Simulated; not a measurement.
# Phonon calculation, with input and output: SiC2N4 (part 2 of 2)

The same run, continued: SiC2N4 (Pn-3m, 14 atoms in the cell); DFT PBEsol, scalar-relativistic, plane waves, PAW, no spin polarisation; cutoff 420 eV, 4×4×4 k-mesh, fixed occupations. The structure derives from an entry of the Crystallography Open Database. It belongs to a series of runs on one base structure; here: phonon dispersion, density of states and thermodynamics.

Geometry of the input (Å; fractional positions):
```
6.6683  0.0000  0.0000
0.0000  6.6683  0.0000
0.0000  0.0000  6.6683
Si 0.0000  0.0000  0.0000
Si 0.5000  0.5000  0.5000
C  0.7500  0.7500  0.7500
C  0.7500  0.2500  0.2500
C  0.2500  0.2500  0.7500
C  0.2500  0.7500  0.2500
N  0.8545  0.8545  0.8545
N  0.6455  0.3545  0.3545
N  0.1455  0.1455  0.8545
N  0.3545  0.6455  0.3545
N  0.8545  0.1455  0.1455
N  0.6455  0.6455  0.6455
N  0.1455  0.8545  0.1455
N  0.3545  0.3545  0.6455
```

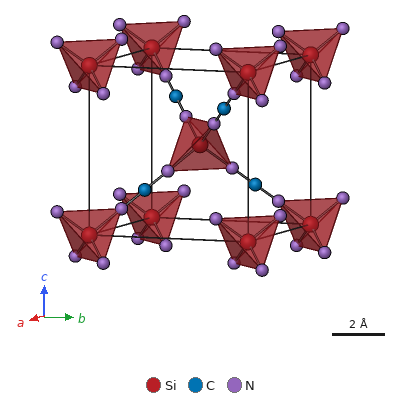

Figure 1. The structure as given in the input (polyhedral view of the cell of the calculation, seen slightly off an axis; polyhedra are completed across the faces of the cell). An atom can appear more than once, as a periodic image.

### Log, continued
```
  k-point 23: bands = ["-19.0738", "-18.6824", "-18.6824", "-18.6824", "-17.6765", "-16.9019", "-16.9019", "-16.9019", "-12.4992", "-11.3471", "-9.0734", "-9.0734", "-9.0734", "-8.1968", "-8.1968", "-8.1968", "-5.5724", "-5.5724", "-5.5704", "-5.5704", "-5.5704", "-5.0580", "-5.0580", "-5.0580", "-2.4953", "-2.4953", "-2.4953", "-2.3907", "-2.3907", "-0.8666", "-0.8666", "-0.8666", "3.4357", "3.4357", "3.4357", "4.5672", "4.5672", "5.9713", "5.9713", "5.9713", "6.6534", "6.6534", "6.6534", "6.6712", "6.6712", "6.6712"]
--- Phonons (Γ-DFPT): 3 representative perturbations + reference, on 24 of 64 k-points (Σ response iterations 11) ---
  k mesh reduced under 2 symmetry operations, with k and −k counted as one. Each operation leaves every solved perturbation unchanged. A smaller set is not considered because the run solves the response to a homogeneous field
  ASR residual: 9.467e-5 → 0.000e0 eV/Å²; symmetrization residual: 1.884e-6 eV/Å²
  ASR residual per site (eV/Å²): 1.48e-5 1.48e-5 6.77e-5 6.77e-5 6.77e-5 6.77e-5 9.47e-5 9.47e-5 9.47e-5 9.47e-5 9.47e-5 9.47e-5 9.47e-5 9.47e-5
  Γ frequencies (cm⁻¹): -27.35 -27.35 -27.35 -19.29 -19.29 -19.29 0.00 0.00 0.00 216.98 216.98 224.28 224.28 224.28 239.21 239.21 299.12 299.12 299.12 527.26 527.26 527.26 528.32 528.32 528.32 536.22 536.22 588.92 588.92 588.92 687.55 771.58 771.58 771.58 1611.20 1616.14 1616.14 1616.14 2248.05 2248.05 2248.05 2422.10
  ε∞ (high-frequency dielectric tensor):
        2.610890     0.000000     0.000000
        0.000000     2.610890     0.000000
        0.000000     0.000000     2.610890
  softest optical mode at Γ: -27.35 cm⁻¹; the repairs (sum rule, projections) moved no ω² at Γ by more than (2.02 cm⁻¹)²
  Born effective charges Z* (e; rows j = field, columns β = displacement):
    site 0:
         5.28692   -0.00000    0.00000
        -0.00000    5.28692    0.00000
         0.00000    0.00000    5.28692
    site 1:
         5.28692   -0.00000    0.00000
        -0.00000    5.28692    0.00000
         0.00000    0.00000    5.28692
    site 2:
         2.09219    1.99074    1.99074
         1.99074    2.09219    1.99074
         1.99074    1.99074    2.09219
    site 3:
         2.09219   -1.99074   -1.99074
        -1.99074    2.09219    1.99074
        -1.99074    1.99074    2.09219
    site 4:
         2.09219    1.99074   -1.99074
         1.99074    2.09219   -1.99074
        -1.99074   -1.99074    2.09219
    site 5:
         2.09219   -1.99074    1.99074
        -1.99074    2.09219   -1.99074
         1.99074   -1.99074    2.09219
    site 6:
        -2.36782   -1.58484   -1.58484
        -1.58484   -2.36782   -1.58484
        -1.58484   -1.58484   -2.36782
    site 7:
        -2.36782    1.58484    1.58484
         1.58484   -2.36782   -1.58484
         1.58484   -1.58484   -2.36782
    site 8:
        -2.36782   -1.58484    1.58484
        -1.58484   -2.36782    1.58484
         1.58484    1.58484   -2.36782
    site 9:
        -2.36782    1.58484   -1.58484
         1.58484   -2.36782    1.58484
        -1.58484    1.58484   -2.36782
    site 10:
        -2.36782    1.58484    1.58484
         1.58484   -2.36782   -1.58484
         1.58484   -1.58484   -2.36782
    site 11:
        -2.36782   -1.58484   -1.58484
        -1.58484   -2.36782   -1.58484
        -1.58484   -1.58484   -2.36782
    site 12:
        -2.36782    1.58484   -1.58484
         1.58484   -2.36782    1.58484
        -1.58484    1.58484   -2.36782
    site 13:
        -2.36782   -1.58484    1.58484
        -1.58484   -2.36782    1.58484
         1.58484    1.58484   -2.36782
  Z* charge neutrality: 1.761e-5 e pre-enforcement
  k-mesh period / interband length: 26.7 Å / 1.22 Å = 21.80 at k = (-0.5000, -0.5000, -0.5000), direct gap 4.302 eV — 14 or more, which is no proof of convergence
  optical modes at Γ without the LO–TO term, one row a degenerate level:
      ω (cm⁻¹)  modes    IR ((D/Å)²/amu)
        -27.35      3             0.0000
        -19.29      3             0.0000
        216.98      2             0.0000
        224.28      3             0.0000
        239.21      2             0.0000
        299.12      3            34.4292
        527.26      3             7.7292
        528.32      3             0.0000
        536.22      2             0.0000
        588.92      3             0.0000
        687.55      1             0.0000
        771.58      3           193.3256
       1611.20      1             0.0000
       1616.14      3             0.0000
       2248.05      3           606.0772
       2422.10      1             0.0000
  optical modes at Γ + LO–TO along q̂ = [1.0000, 0.0000, 0.0000]:
      ω (cm⁻¹)  modes    IR ((D/Å)²/amu)
        -27.35      3             0.0000
        -19.29      3             0.0000
        216.98      2             0.0000
        224.28      3             0.0000
        239.21      2             0.0000
        299.12      2            22.9528
        332.06      1             4.8925
        527.26      2             5.1528
        528.32      3             0.0000
        531.67      1             1.1048
        536.22      2             0.0000
        588.92      3             0.0000
        687.55      1             0.0000
        771.58      2           128.8837
        872.69      1            55.3765
       1611.20      1             0.0000
       1616.14      3             0.0000
       2248.05      2           404.0515
       2373.78      1           219.1465
       2422.10      1             0.0000
  optical modes at Γ + LO–TO along q̂ = [0.0000, 1.0000, 0.0000]:
      ω (cm⁻¹)  modes    IR ((D/Å)²/amu)
        -27.35      3             0.0000
        -19.29      3             0.0000
        216.98      2             0.0000
        224.28      3             0.0000
        239.21      2             0.0000
        299.12      2            22.9528
        332.06      1             4.8925
        527.26      2             5.1528
        528.32      3             0.0000
        531.67      1             1.1048
        536.22      2             0.0000
        588.92      3             0.0000
        687.55      1             0.0000
        771.58      2           128.8837
        872.69      1            55.3765
       1611.20      1             0.0000
       1616.14      3             0.0000
       2248.05      2           404.0515
       2373.78      1           219.1465
       2422.10      1             0.0000
  optical modes at Γ + LO–TO along q̂ = [0.0000, 0.0000, 1.0000]:
      ω (cm⁻¹)  modes    IR ((D/Å)²/amu)
        -27.35      3             0.0000
        -19.29      3             0.0000
        216.98      2             0.0000
        224.28      3             0.0000
        239.21      2             0.0000
        299.12      2            22.9528
        332.06      1             4.8925
        527.26      2             5.1528
        528.32      3             0.0000
        531.67      1             1.1048
        536.22      2             0.0000
        588.92      3             0.0000
        687.55      1             0.0000
        771.58      2           128.8837
        872.69      1            55.3765
       1611.20      1             0.0000
       1616.14      3             0.0000
       2248.05      2           404.0515
       2373.78      1           219.1465
       2422.10      1             0.0000
--- Phonons (arbitrary-q DFPT): 4 irreducible q on the 2×2×2 mesh ---
  q = [0.0000, 0.0000, 0.0000] (star 1, of the zone-centre solve; hermiticity 6.16e-8, symmetrization 3.08e-8): -27.35 -27.35 -27.35 -19.29 -19.29 -19.29 -0.00 -0.00 0.00 216.98 216.98 224.28 224.28 224.28 239.21 239.21 299.12 299.12 299.12 527.26 527.26 527.26 528.32 528.32 528.32 536.22 536.22 588.92 588.92 588.92 687.55 771.58 771.58 771.58 1611.20 1616.14 1616.14 1616.14 2248.05 2248.05 2248.05 2422.10
  q = [0.0000, 0.0000, -0.5000] (star 3, 6 solved perturbations in 165 linear systems a pass and spin channel, the states on 36 of 64 k-point pairs; hermiticity 3.78e-8, symmetrization 1.59e-14): -26.69 -26.69 -24.01 -24.01 -22.93 -22.93 -10.61 -10.61 181.45 181.45 211.23 211.23 228.34 228.34 228.94 228.94 308.41 308.41 421.32 421.32 526.35 526.35 528.45 528.45 532.16 532.16 534.48 534.48 585.11 585.11 772.25 772.25 813.54 813.54 1613.25 1613.25 1615.84 1615.84 2249.47 2249.47 2398.31 2398.31
  q = [0.0000, -0.5000, -0.5000] (star 3, 6 solved perturbations in 165 linear systems a pass and spin channel, the states on 36 of 64 k-point pairs; hermiticity 3.90e-8, symmetrization 8.52e-15): -25.46 -25.46 -24.25 -24.25 -22.21 -22.21 -12.18 -12.18 180.43 180.43 214.01 214.01 228.17 228.17 229.20 229.20 304.44 304.44 406.72 406.72 526.53 526.53 528.48 528.48 532.06 532.06 535.57 535.57 601.88 601.88 771.89 771.89 795.87 795.87 1610.76 1610.76 1618.61 1618.61 2247.49 2247.49 2391.00 2391.00
  q = [-0.5000, -0.5000, -0.5000] (star 1, 3 solved perturbations in 66 linear systems a pass and spin channel, the states on 24 of 64 k-point pairs; hermiticity 4.20e-8, symmetrization 9.37e-15): -21.01 -21.01 -21.01 -17.64 -17.64 -17.64 -6.89 -6.89 -6.89 216.27 216.27 220.54 220.54 220.54 239.79 239.79 302.67 302.67 302.67 526.27 526.27 526.27 526.76 526.76 537.29 537.29 537.29 593.09 593.09 593.09 687.64 771.97 771.97 771.97 1611.17 1617.97 1617.97 1617.97 2249.86 2249.86 2249.86 2438.79
  sum rule: each row above includes the acoustic sum rule's correction from the zone centre's row sums; it moved no ω² by more than (1.52 cm⁻¹)²
  mesh force constants: q→R imaginary residual 1.26e-17; ASR residual 9.467e-5 → 0.000e0 eV/Å²; symmetrization residual 1.208e-13 eV/Å²
  interpolated dispersion: 51 rows × 42 modes
  density of states and harmonic sums: on the 10×10×10 q-mesh, interpolated from the force constants of a 2×2×2 supercell (with the dipole–dipole term)
  largest difference from the sums on the solved wave vectors: F 5.53e-1 eV, S 7.43e-4 and C_V 1.89e-4 eV/K
  zero-point energy: 1.704782 eV/cell   skipped modes (ω ≤ 0): 352, of them read as no rigid motion or as one in doubt: 349 (6.051e0 modes/cell left out, lowest -30.37 cm⁻¹)   left out of the sums: 1.44e-1 of the cell's modes: C_V's classical limit lies that fraction below 3 k_B per atom; for a crystal, a wire or a layer, F and S can be off by more, and a phonons.interpolated_qmesh denser along its periods is the remedy for the sampling
```

### File phthermo.tsv
```
# format = dft-phthermo/1
# interpolated_qmesh = 10 10 10
# force_constants_supercell = 2 2 2
# non_analytic_term = included (the dipole-dipole term of the run's Born effective charges and high-frequency dielectric tensor (where they are solved with the displacements' responses and are means over more operations than the force constants, of those that the k mesh gives, averaged as the force constants are; where they are of points inside a basis, what they differ from the k mesh's own by stays in what lies between the sampled wave vectors) is in the interpolated dynamical matrix, and no dipole-quadrupole or higher term is, so what lies between sampled wave vectors stays as converged as the mesh, the term itself as its tensors are in theirs, and near GAMMA the transverse optical and acoustic branches of a crystal with a site that is no centre of inversion can stay off; a row of a path at GAMMA holds the limit along its piece of the path (the whole path, where it does not jump; a piece that never leaves GAMMA stands at zero macroscopic field), a row of a mesh at GAMMA stands at zero macroscopic field with that point's weight, and on a cell with vacuum the term is the periodic stack's, or with phonons.isolated the sheet's or wire's own, and can move a branch further from a solve)
# zero_point_energy_ev = 1.7047820201e0
# n_skipped_modes = 352
# share_of_modes_left_out = 1.4414285714e-1
# vibrations_at_or_below_zero_n_entries = 349
# vibrations_at_or_below_zero_modes_per_cell = 6.0510000000e0
# vibrations_at_or_below_zero_lowest_omega_inv_cm = -30.365
# rigid_motions_known_by = declared
# t_k	f_vib_ev	s_ev_per_k	c_v_ev_per_k
0.0000	1.7047820201e0	0.0000000000e0	0.0000000000e0
100.0000	1.6843234422e0	4.6012193145e-4	5.8603085745e-4
200.0000	1.6075143395e0	1.0823835120e-3	1.2559783731e-3
300.0000	1.4687106703e0	1.6833311083e-3	1.7019158927e-3
400.0000	1.2732396178e0	2.2140723042e-3	1.9819458037e-3
500.0000	1.0281134326e0	2.6784666532e-3	2.1777891052e-3
600.0000	7.3932814440e-1	3.0893107327e-3	2.3275970513e-3
700.0000	4.1167250208e-1	3.4574196371e-3	2.4471718734e-3
800.0000	4.9001210302e-2	3.7907493805e-3	2.5442151944e-3
900.0000	-3.4551459696e-1	4.0951495261e-3	2.6235407993e-3
1000.0000	-7.6921311600e-1	4.3750506814e-3	2.6887028452e-3
```

### Results in brief

```tsv
quantity	value
outcome	converged
space group (tolerance 0.01 Å)	Pn-3m (224)
electrons treated	64
free energy	−5260.4008 eV
Fermi energy	−0.846 eV
gap on the k-point mesh	4.23 eV
ε∞ (xx, yy, zz)	2.61, 2.61, 2.61
Born charges (mean of the diagonal)	Si1, Si2 (5.29 e); all 8 N atoms (−2.37 e); all 4 C atoms (2.09 e)
hardware	4 threads of AMD EPYC (Zen 5), 32 GiB of memory available, shared host
wall time	99 s (CPU time 6.2 min)
peak memory	1.8 GiB
```
